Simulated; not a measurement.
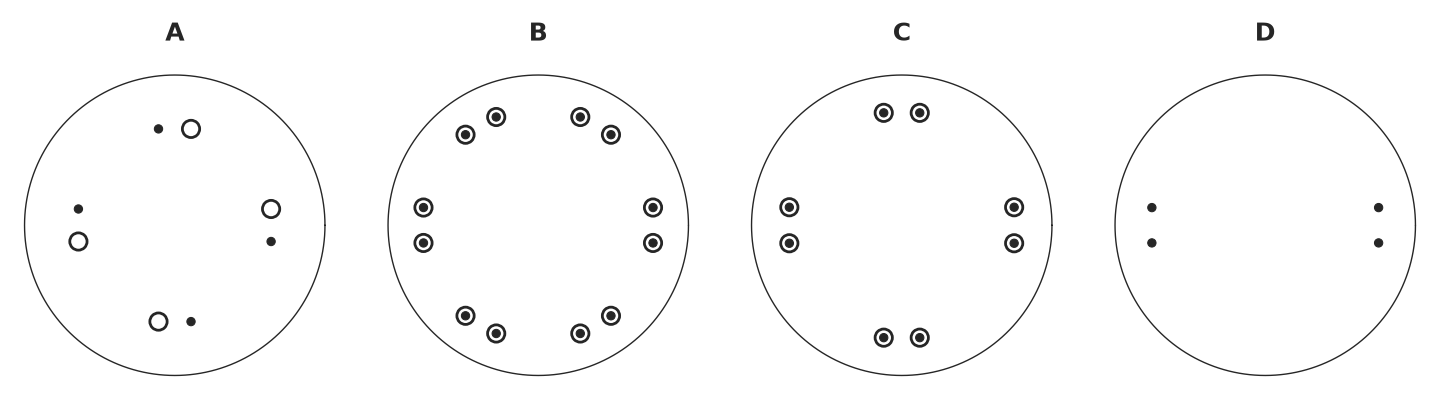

Stereographic projection: filled dots lie in the upper hemisphere, open rings in the lower. Each shows the poles of one general form. The c axis points at the viewer. Computed from the symmetry of the structures below (computed or model cells, partly hypothetical).

> Match each stereogram to its crystal.
1. MoS2, P6₃/mmc (No. 194)
2. InGaAs2, I-42d (No. 122)
3. BaTiO3, Amm2 (No. 38)
4. WSe2, I4_1/amd, No. 141, origin choice 1

A is 2 (point group -42m); B is 1 (point group 6/mmm); C is 4 (point group 4/mmm); D is 3 (point group mm2).

Cost: 4 timed runs behind this (inputs of 5 to 8 atoms) needed 39 s to 1.8 min of wall time each, on 2 threads of AMD EPYC 7R13 (Zen 3). The hosts were shared, and the program was a development build.
